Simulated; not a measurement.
System: wurtzite CdSe, space group P6_3mc (No. 186), 4 atoms in the cell; a = 4.300 Å, c = 7.020 Å (hexagonal axes). Run without spin-orbit coupling: PBEsol, all-electron LAPW, 5×5×3 k mesh, Fermi-Dirac smearing of 0.05 eV. Run with it: PBEsol, all-electron LAPW, relativistic spinors, 5×5×3 k mesh, Fermi-Dirac smearing of 0.05 eV. Neither carries moments.

Without spin-orbit coupling the direct gap is 0.57 eV at Γ.

### What does spin-orbit coupling change near the gap?

The vertical gap goes from 0.57 to 0.46 eV at Γ.

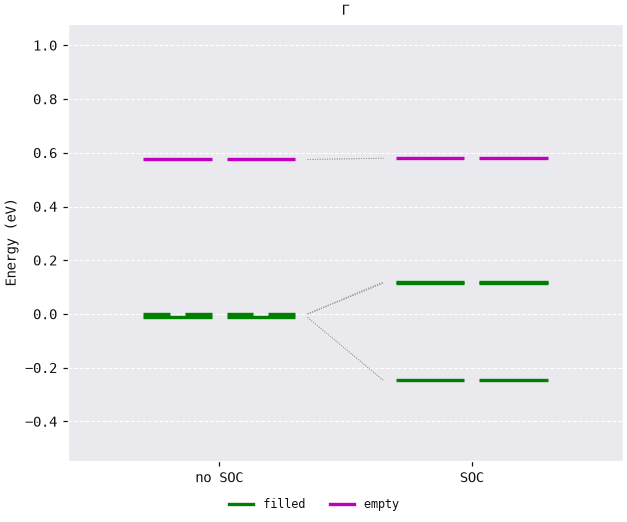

Levels at Γ, each bar one state with spin counted. Zero is the valence top without spin-orbit coupling, and the two sets are aligned on the mean of the six top valence states at Γ.

LDA, GGA and most meta-GGA functionals understate gaps.

Wall time of the runs with 4 atoms in the input: PBEsol band structure, 28 s; PBEsol band structure with spin-orbit coupling, 2.9 min. They ran on 2 threads of Arm Neoverse V2. Each time covers all that its run computed. The hosts were shared, and the program was a development build.
